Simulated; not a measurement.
System: SnO₂, space group P4_2/mnm (No. 136).

Input of the run:
```
crystal:
  lattice:
    - [4.7691164824, 0.0, 0.0]
    - [0.0, 4.7691164824, 0.0]
    - [0.0, 0.0, 3.2119769649]
  atoms:
    - { symbol: Sn, position: [0.5, 0.5, 0.5] }
    - { symbol: Sn, position: [0.0, 0.0, 0.0] }
    - { symbol: O, position: [0.1937244589, 0.8062755411, 0.5] }
    - { symbol: O, position: [0.8062755411, 0.1937244589, 0.5] }
    - { symbol: O, position: [0.3062755411, 0.3062755411, 0.0] }
    - { symbol: O, position: [0.6937244589, 0.6937244589, 0.0] }
kpoints:
  mp_grid: { grid: [4, 4, 6] }
hamiltonian:
  xc: pbesol
scf:
  occupations: { method: fixed }
phonons:
  method: dfpt
  dielectric: true
  qpoints: [[0, 0, 0]]
  rigid_motions: translations
```

Launched with:
```bash
dft run input.yaml --threads 4 --pin off --max-ram 6451MiB --backend cpu --events-out ev --progress --plain --runs-dir out
```

Computed with an electronic-structure code: Born effective charges by linear response at the zone centre, in units of the proton charge, Cartesian axes of the given cell; DFT, PBEsol, plane waves, PAW. Level: PBEsol, no spin polarisation.

periodic directions 3; potentials PAW; wave cutoff 420 eV; k mesh 4×4×6.

What does the calculation give for the mean Born effective charge of each atom? The cases: Sn 1; Sn 2; O 1; O 2; O 3; O 4.

Sn 1 and Sn 2 share the largest size, 4.27 e, and the charges add up to 0.00 e. Sn 1 and Sn 2 are equally anisotropic; for Sn 1: its diagonal components run from 4.14 to 4.55 e. The Born charge xx, in e, is 4.138 for Sn 1, 4.138 for Sn 2, −2.069 for O 1, −2.069 for O 2, −2.069 for O 3 and −2.069 for O 4. The Born charge zz, in e, is 4.549 for Sn 1, 4.549 for Sn 2, −2.275 for O 1, −2.275 for O 2, −2.275 for O 3 and −2.275 for O 4.

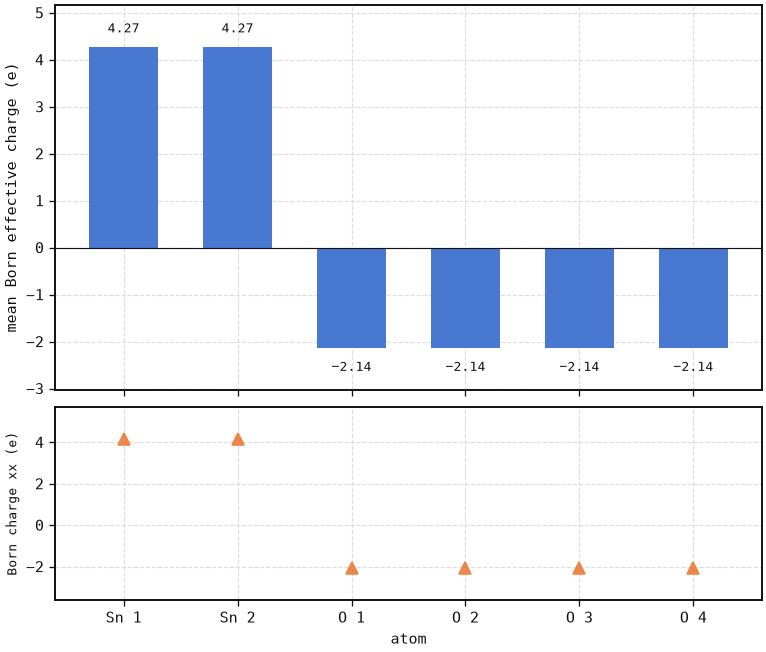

Caveats: response not fully shown to be converged on the k mesh.

Run time: the PBEsol phonon run behind this took 50 s of wall time on 4 threads of Arm Neoverse V1, with a peak memory of 0.87 GiB. The host was shared, and the program was a development build.
